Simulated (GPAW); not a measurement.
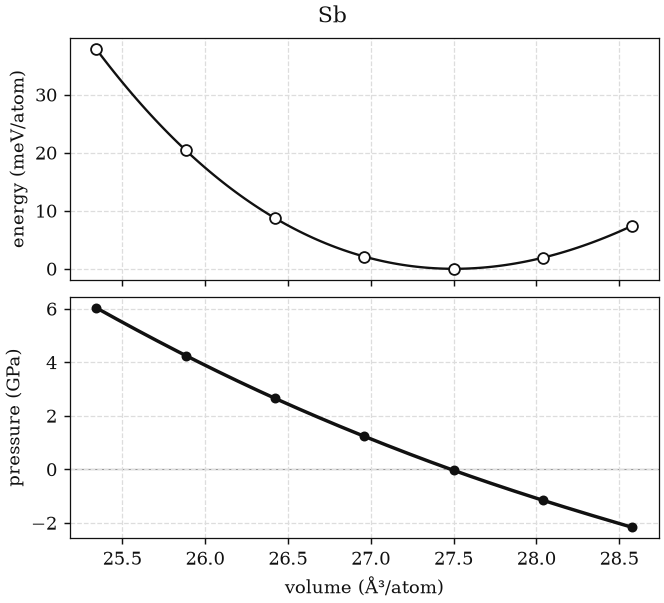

The plot gives the computed energy and pressure against volume for Sb, space group I4/mmm (No. 139).

Cell as given: a = 3.511 Å, b = 3.511 Å, c = 3.511 Å, α = 126.63°, β = 126.63°, γ = 78.85°; 1 atom.

Method: PAW DFT in plane waves, on a grid or in atomic orbitals, no spin polarisation; energies at scaled volumes of the given cell, shape and fractions fixed, counted from the fit's minimum, third-order Birch-Murnaghan fit (GPAW 26.7.0). Level: r2SCAN.

```tsv
setting	value
k mesh	10×10×10
occupations	Fermi–Dirac
smearing width	0.05 eV
potentials	GPAW PAW data sets (gpaw data 1.2.1)
wave cutoff	600 eV
program settings	basis pw
```

Give the values behind the plot as a table.

```csv
volume (Å³/atom),energy (meV/atom),pressure (GPa)
25.34,37.79,6.03
25.88,20.41,4.25
26.42,8.71,2.65
26.96,2.09,1.23
27.50,0.01,-0.04
28.04,1.92,-1.16
28.58,7.43,-2.17
```

Note: the atomic fractions, and in a volume scan the shape, are frozen while scaling, which makes layered, chain and framework solids too stiff.

The r2SCAN equation of state behind this took 9.2 min of wall time on one thread of Arm Neoverse V2. The host was shared with other jobs, which can slow a run.
